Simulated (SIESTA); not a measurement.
# Energy of ZrSe₂ along an even scaling of the cell

System: ZrSe₂ (P-3m1, 3 atoms in the cell).
Method: Kohn-Sham DFT of a periodic cell, PBE, PseudoDojo 0.4 standard, converted to PSML, no spin polarisation (SIESTA 5.4.2).

The 7 runs differ only in the geometry, by an even scaling of the cell at fixed fractional positions. The structure derives from an entry of the Crystallography Open Database.

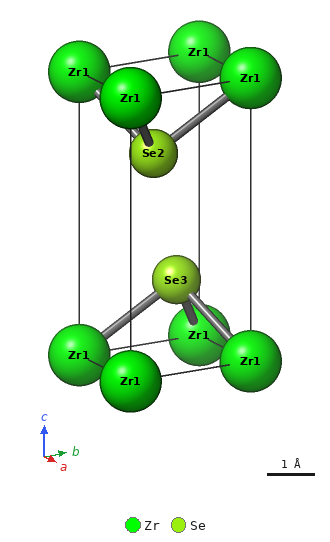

Figure 1. The structure of run 4 (ball-and-stick view of the cell of the calculation, seen slightly off an axis; atoms are numbered from 1 in the order of the input). An atom can appear more than once, as a periodic image.

## Input of run 4
```
SystemName                      ZrSe2
SystemLabel                     ZrSe2
NumberOfSpecies                 2
NumberOfAtoms                   3
%block ChemicalSpeciesLabel
  1  40 Zr
  2  34 Se
%endblock ChemicalSpeciesLabel

LatticeConstant                 1.0 Ang
%block LatticeVectors
     3.7980000000     0.0000000000     0.0000000000
    -1.8990000000     3.2891644836     0.0000000000
     0.0000000000     0.0000000000     6.1920000000
%endblock LatticeVectors
AtomicCoordinatesFormat         Fractional
%block AtomicCoordinatesAndAtomicSpecies
     0.0000000000     0.0000000000     0.0000000000  1  Zr
     0.6666666667     0.3333333333     0.7500000000  2  Se
     0.3333333333     0.6666666667     0.2500000000  2  Se
%endblock AtomicCoordinatesAndAtomicSpecies

%block kgrid.MonkhorstPack
    8   0   0  0.0
    0   8   0  0.0
    0   0   5  0.0
%endblock kgrid.MonkhorstPack
XC.Functional                   GGA
XC.Authors                      PBE
PAO.BasisSize                   DZP
PAO.EnergyShift                 0.003 Ry
Mesh.Cutoff                     800 Ry
OccupationFunction              FD
ElectronicTemperature           0.05 eV
MaxSCFIterations                120
SCF.MustConverge                false
SCF.Mixer.Method                Pulay
SCF.Mixer.Weight                0.25
SCF.Mixer.History               8
SCF.DM.Tolerance                5.0e-05
SCF.H.Tolerance                 1.0e-03 eV
WriteForces                     true
Charge.Mulliken                 end
Charge.Hirshfeld                end
Charge.Voronoi                  end
SaveRho                         true
SaveElectrostaticPotential      true
%block PAO.Basis
  Zr 5
  n=4 0 2
    3.497 0.000
  n=5 0 2
    9.041 0.000
  n=4 1 2
    4.057 0.000
  n=5 1 1
    9.041
  n=4 2 2
    7.356 0.000
  Se 4
  n=4 0 2
    5.139 0.000
  n=4 1 2
    6.735 0.000
  n=3 2 2
    2.657 0.000
  n=4 2 1
    6.735
%endblock PAO.Basis
```

Command:
```bash
siesta < ZrSe2.fdf > ZrSe2.out 2>&1
```

Run 3 has the same physical settings and fractional positions; its lattice vectors (Å) are:
```
   3.772509    0.000000    0.000000
  -1.886255    3.267089    0.000000
   0.000000    0.000000    6.150442
```

## Results, with one run withheld

| run | volume per atom (Å³) | free energy per atom, from the lowest run given (meV) | pressure (GPa) | gap on the mesh (eV) |
| --- | --- | --- | --- | --- |
| 1 | 24.237 | 74.46 | 9.82 | 0.26 |
| 2 | 24.753 | 46.60 | 7.53 | 0.29 |
| 3 | 25.268 | ? | ? | ? |
| 4 | 25.784 | 11.54 | 3.52 | 0.33 |
| 5 | 26.300 | 3.13 | 1.74 | 0.35 |
| 6 | 26.815 | 0.00 | 0.23 | 0.37 |
| 7 | 27.331 | 1.63 | −1.20 | 0.39 |

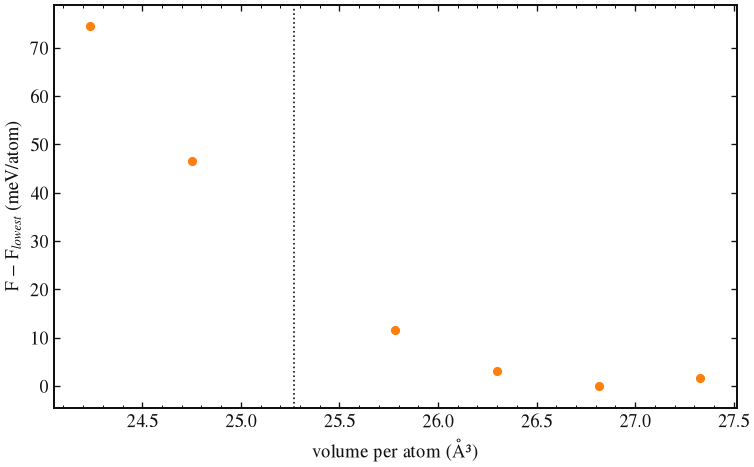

Figure 2. Free energy per atom of the runs given; the dotted line marks run 3.

Estimate the energy of run 3 from the others.

A cubic polynomial in V^(−2/3) (the Birch–Murnaghan form), fitted to the 6 runs given, misses them by at most 0.03 meV per atom. With x = V^(−2/3) − 0.11444 Å⁻², it reads F = 10.575 + 7053.8 x + 1.1706e+06 x² + 4.8007e+05 x³ (meV per atom). At run 3 it gives 25.87 meV per atom, and the run itself gives 25.86. The slope of the fit gives a pressure −dF/dV of 5.41 GPa there, and the run prints 5.43 GPa. The fit has its minimum at 26.887 Å³ per atom, where V d²F/dV² gives 76.7 GPa. Cell shape and fractional positions are held, so this is the stiffness under even scaling; the relaxed bulk modulus wasn't computed and can be far lower in a crystal of layers, chains or molecules like this one. The gap on the mesh goes, without turning, from 0.26 eV in run 1 to 0.39 eV in run 7; run 3 has 0.31 eV. These are gaps of this functional on this mesh, which can miss the band edges; they aren't the measured gap.

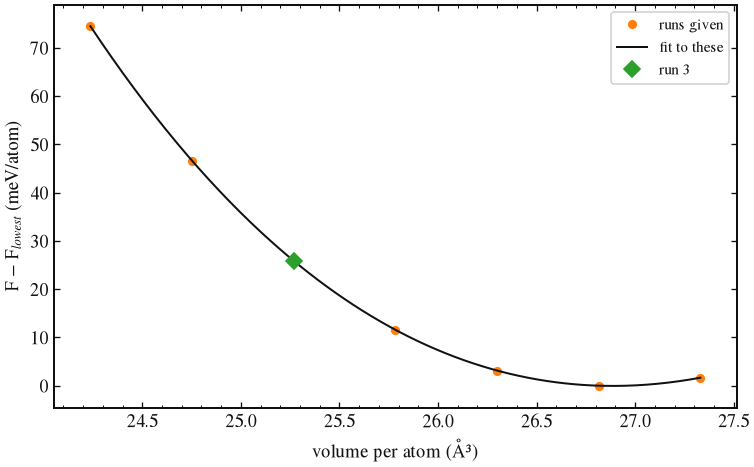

Figure 3. The fit and the withheld run.

## Some lines of the output (run 3)
```
[...]
outcell: Cell volume (Ang**3)        :     75.8050
stepf: Fermi-Dirac step function
siesta: Etot    =     -7976.664176
siesta: FreeEng =     -7976.664177
        iscf     Eharris(eV)        E_KS(eV)     FreeEng(eV)     dDmax    Ef(eV) dHmax(eV)
siesta: E_KS(eV) =            -7977.9727
siesta: E_KS - E_eggbox =     -7977.9727
siesta: Etot    =     -7977.972707
siesta: FreeEng =     -7977.973493
siesta:         Fermi =      -5.301843
siesta: Cell volume =         75.804952 Ang**3
    Orbital volume contribution        =           3.231511 eV
```

Notes: Points of doubt noted for this run: mulliken charges of long orbitals. With a small basis of atomic orbitals these values can differ much from converged plane-wave results.

Time and hardware: 7 timed runs behind this (PBE single point; inputs of 3 atoms) took 59 to 69 s of wall time each (median 64 s), on one thread of Intel Xeon Platinum 8488C (Sapphire Rapids). Launch command of the longest: `siesta ZrSe2.fdf > ZrSe2.out 2>&1`. The hosts were shared with other jobs.
